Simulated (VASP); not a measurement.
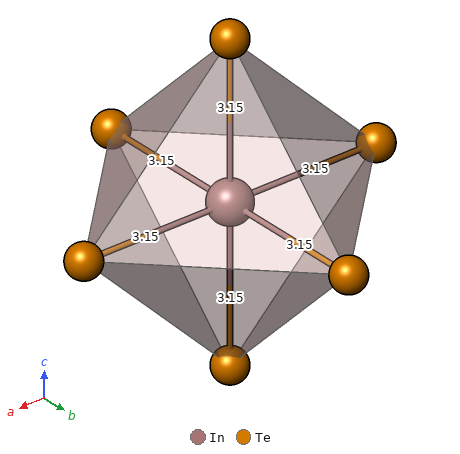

Coordination of In in InTe (Fm-3m); bond lengths in Å. Shape measures S are computed against regular polyhedra or, for capped shapes, the nearer of the equal-edge and equal-bond forms. Source: coordinates from a relaxation with VASP Kohn-Sham DFT of a periodic cell, RPBE with D3, VASP PAW PBE potentials, recommended in VASP 6.6.1.

**What geometry does the central atom have?**

InTe6: an essentially ideal octahedron (coordination number 6, S = 0.00; next best trigonal prism, S = 16.7).

**Does the central atom sit at the centroid of its ligands?**

Yes, to within 0.01 Å; the site symmetry is m-3m.

The RPBE+D3 cell relaxation behind this (2 atoms in its input) took 51 s (wall time) on one MPI rank of AMD EPYC 9R45 (Zen 5). Launch command: `mpirun -np 1 vasp_std > vasp.out`. The host was shared, so the time is rough.
